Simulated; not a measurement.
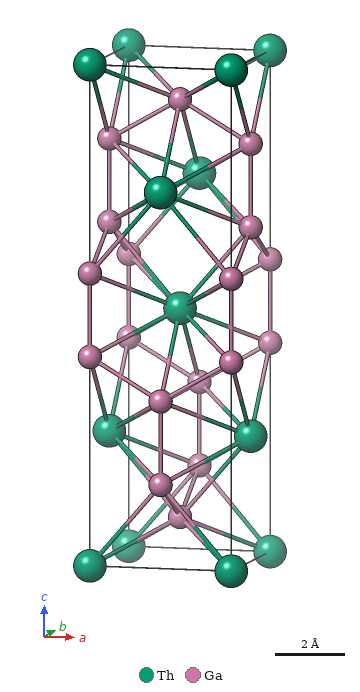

Reference structure: a crystal of ThGa$_{2}$ (built on the ThGa2-type type). The picture is a ball-and-stick view of the conventional cell (2 times the calculation's cell), seen slightly off an axis. Lengths and directions refer to the drawn axes.

Method: DFT PBE, scalar-relativistic, plane waves, PAW. Settings: plane-wave cutoff 420 eV; k-point mesh 10 × 10 × 10; occupations gaussian; smearing width 0.05 eV; no spin polarisation.

Change: The cell is strained by +1.6 % along [0 2 −1], −0.1 % roughly along [2 −3 −1], −0.8 % roughly along [3 1 0] (volume +0.6 %) and atoms are displaced by up to 0.22 Å (root mean square over those that move 0.13 Å) relative to the cell: Ga6 0.22 Å along [−2 −1 1], Th1 0.11 Å along [2 −1 −1]. No relaxation follows.

Input file:
```yaml
crystal:
  lattice:
    - [-2.1272422849, 2.0885356765, 7.4337644297]
    - [2.1207726463, -2.2047794295, 7.4655636894]
    - [2.1175725209, 2.1951096654, -7.4674378082]
  atoms:
    - { symbol: Th, position: [-0.0138535712, 0.0071104882, 0.0047763334] }
    - { symbol: Th, position: [0.7496026257, 0.2627086758, 0.4995025281] }
    - { symbol: Ga, position: [0.4290230965, 0.4056354671, 0.0090817738] }
    - { symbol: Ga, position: [0.16292946, 0.6832741985, 0.5271949538] }
    - { symbol: Ga, position: [0.3410228255, 0.8209853597, 0.4985429168] }
    - { symbol: Ga, position: [0.5812755635, 0.5702858106, -0.0390985059] }
basis:
  ecutwfc: 420
  ecutrho_ratio: 4
kpoints:
  mp_grid: { grid: [10, 10, 10] }
hamiltonian:
  xc: pbe
scf:
  occupations: { method: gaussian, width: 0.05 }
output:
  forces: true
  stress: true
  eigenvalues: true
```

Command:
```bash
dft run input.yaml --threads 4 --pin off --max-ram 8192MiB --backend cpu --events-out ev --progress --plain --runs-dir out
```

What does the calculation give for the changed structure?

It costs 64.8 meV per atom. The pressure goes from 0.1 to 0.7 GPa. The principal stresses (compression positive) are 3.2 GPa roughly along b, 0.6 GPa along a, −1.6 GPa along [0 1 −2]. The largest force is 1.9 eV/Å, on Ga6, along [0 2 −1]. The forces mostly point back along the displacements (cosine −0.76). Both are metals. Among the bonded contacts that change: Ga–Ga 2.461 → 2.301 to 2.726 Å, Ga–Th 3.259 → 3.117 to 3.497 Å. The space group (tolerance 0.01 Å) goes from I4_1/amd (No. 141) to P1 (No. 1).

The changed structure in the same view:

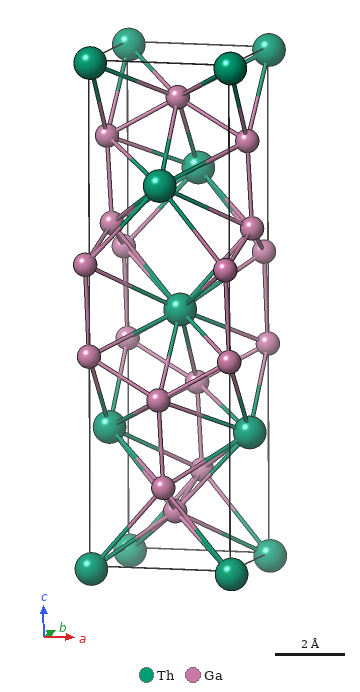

Wall times with 6 atoms in the input: PBE fixed-volume relaxation, 36 s; PBE single point, 94 s. They ran on 4 threads of Arm Neoverse V1. Each time covers all that its run computed. The hosts were shared with other jobs. The program was a development build.
